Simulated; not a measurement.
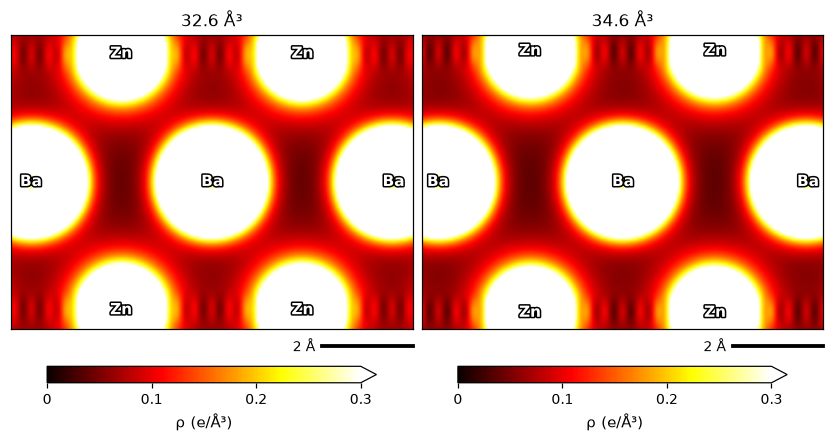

BaZn. The valence electron density of cells scaled evenly to different volumes (given per atom above each panel), on the (101) plane of each (indices in the axes of the cell below), at one length scale and on one colour scale.

A structure from a database of computed crystals, not necessarily the ambient phase.

Theory: Kohn-Sham DFT of a periodic cell, PBE, built-in PAW.

Core electrons are frozen (PAW), and the valence fields are smoothed inside the atomic spheres.

The largest cell:

```cif
data_structure
_symmetry_space_group_name_H-M 'P 1'
_symmetry_Int_Tables_number 1
_cell_length_a 4.1055
_cell_length_b 4.1055
_cell_length_c 4.1055
_cell_angle_alpha 90.000
_cell_angle_beta 90.000
_cell_angle_gamma 90.000
_cell_volume 69.20
loop_
_atom_site_label
_atom_site_type_symbol
_atom_site_fract_x
_atom_site_fract_y
_atom_site_fract_z
_atom_site_occupancy
Ba1 Ba 0.00000 0.00000 0.00000 1
Zn1 Zn 0.50000 0.50000 0.50000 1
```

| volume (Å³/atom) | Ba–Zn contact in the plane (Å) | ρ at its midpoint (e/Å³) | pressure (GPa) | 
| --- | --- | --- | --- |
| 32.56 | 3.484 | 0.094 | 1.4 | 
| 33.92 | 3.532 | ? | ? | 
| 34.60 | 3.555 | 0.084 | 0.0 | 

What values belong in the row with question marks?

Answer. Over the known rows ln ρ falls by 1.58 per Å of Ba–Zn distance (the line through the two), which gives 0.087 e/Å³ at 3.532 Å; the calculation gives 0.087 e/Å³. For the pressure, a straight line in volume between the neighbouring rows gives 0.5 GPa; the calculation gives 0.4.

Cost: 3 timed runs behind this (PBE single point; inputs of 2 atoms) took 1 to 1.1 s of wall time each, on 2 threads of Arm Neoverse V2. Launch command: `dft run input.yaml --threads 2 --pin off --max-ram 5120MiB --backend cpu --events-out ev --progress --plain --runs-dir out`. The hosts were shared, and the program was a development build.
